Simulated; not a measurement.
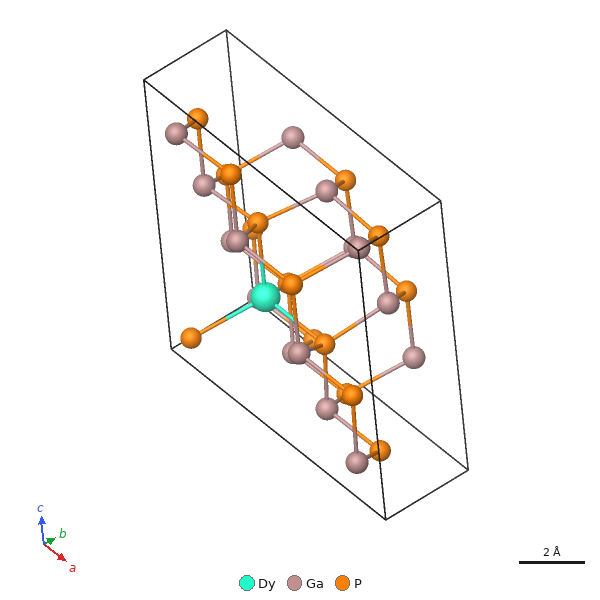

We look at a ball-and-stick model of the crystal slightly off an axis. The lines enclose the supercell; boundary atoms appear with their images. The host is GaP, in a cell of 32 sites, and the cell is neutral.

**What kind of defect was put in?**

Dysprosium on a gallium site (a substitutional impurity). It is bonded to four P in a tetrahedral arrangement at about 2.6 Å.

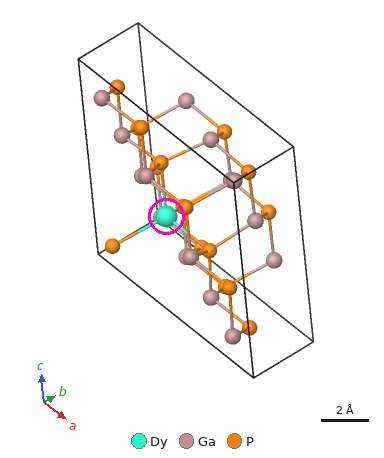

The same cell with a ring at the defect's site.

The atoms were relaxed in the host's cell with DFT PBE+U, scalar-relativistic, plane waves, PAW.

Cost: the PBE+U relaxation behind this (32 atoms in its input) took 12 min of wall time on 8 threads of Intel Xeon at 2.7 GHz, with a peak memory of 4.4 GiB. The machine was shared with other jobs. The program was a development build.
